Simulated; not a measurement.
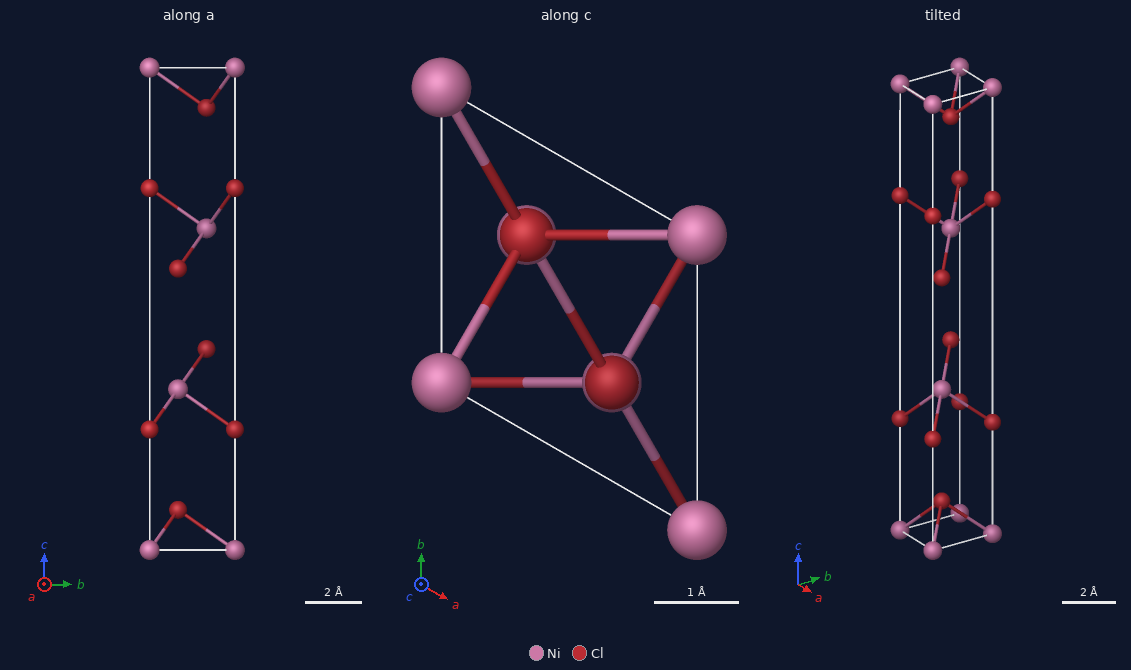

Ball-and-stick drawing of the structure, looking along the a axis, along the c axis and slightly off an axis. The conventional unit cell is drawn as a box.

Bonds shown: Cl–Ni up to 2.94 Å (cut-off distances).

Question: Which compound is drawn?

Answer: NiCl2. The cell holds 3 Ni, 6 Cl, counting shared atoms by their share.

Question: State the lattice type.

Answer: Rhombohedral (trigonal R) lattice; the crystal system is trigonal.

Question: Is the bonded network molecular, chain-like, layered or three-dimensional?

Answer: The bonds build NiCl2 layers parallel to (001).

The structure comes from a structure as deposited in the Crystallography Open Database. Earlier steps of the study may have refined or changed the cell and positions. It was the input of a calculation with the program.

At this level of theory the cell isn't at rest (stretched, at -5 GPa and force components up to 1.2 eV/Å), so its distances can differ from those at equilibrium, the more so the softer the solid.

Timing: the run behind this (3 atoms in its input) took 18 s on 2 threads of Intel Xeon Platinum 8488C (Sapphire Rapids), with a peak memory of 0.59 GiB. The host was shared, so the time is rough. The program was a development build.
